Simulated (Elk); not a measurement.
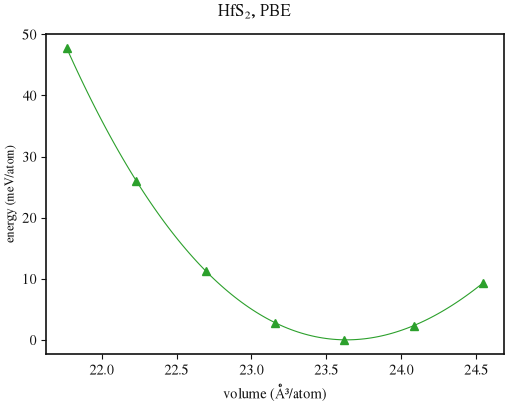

The figure shows the energy against volume for HfS₂, space group P-3m1 (No. 164).

The given structure:
```xyz
3
Lattice="3.6397 0.0000 0.0000 -1.8198 3.1520 0.0000 0.0000 0.0000 6.0556" Properties=species:S:1:pos:R:3 pbc="T T T"
Hf    0.0000    0.0000    0.0000
S     0.0000    2.1014    1.4294
S     1.8198    1.0507    4.6262
```

Computed with Elk 11.2.3 (patched build): all-electron LAPW DFT, no spin polarisation; energies at scaled volumes of the given cell, shape and fractions fixed, counted from the fit's minimum, third-order Birch-Murnaghan fit. Level: PBE.

- k mesh: 8×8×5
- occupations: Fermi–Dirac
- smearing width: 0.05 eV
- potentials: APW+lo converged
- program settings: rgkmax 10

Tabulate the plotted points.

```json
{"volume (Å³/atom)": "21.77", "energy (meV/atom)": "47.73"}
{"volume (Å³/atom)": "22.23", "energy (meV/atom)": "26.05"}
{"volume (Å³/atom)": "22.69", "energy (meV/atom)": "11.30"}
{"volume (Å³/atom)": "23.16", "energy (meV/atom)": "2.81"}
{"volume (Å³/atom)": "23.62", "energy (meV/atom)": "0.00"}
{"volume (Å³/atom)": "24.08", "energy (meV/atom)": "2.34"}
{"volume (Å³/atom)": "24.55", "energy (meV/atom)": "9.35"}
```

Note: the atomic fractions, and in a volume scan the shape, are frozen while scaling, which makes layered, chain and framework solids too stiff.

Run time: the PBE equation of state behind this (3 atoms in its input) took 18 min on 4 threads of Arm Neoverse V2. Command: `OMP_NUM_THREADS=4 elk`. The host was shared with other jobs.
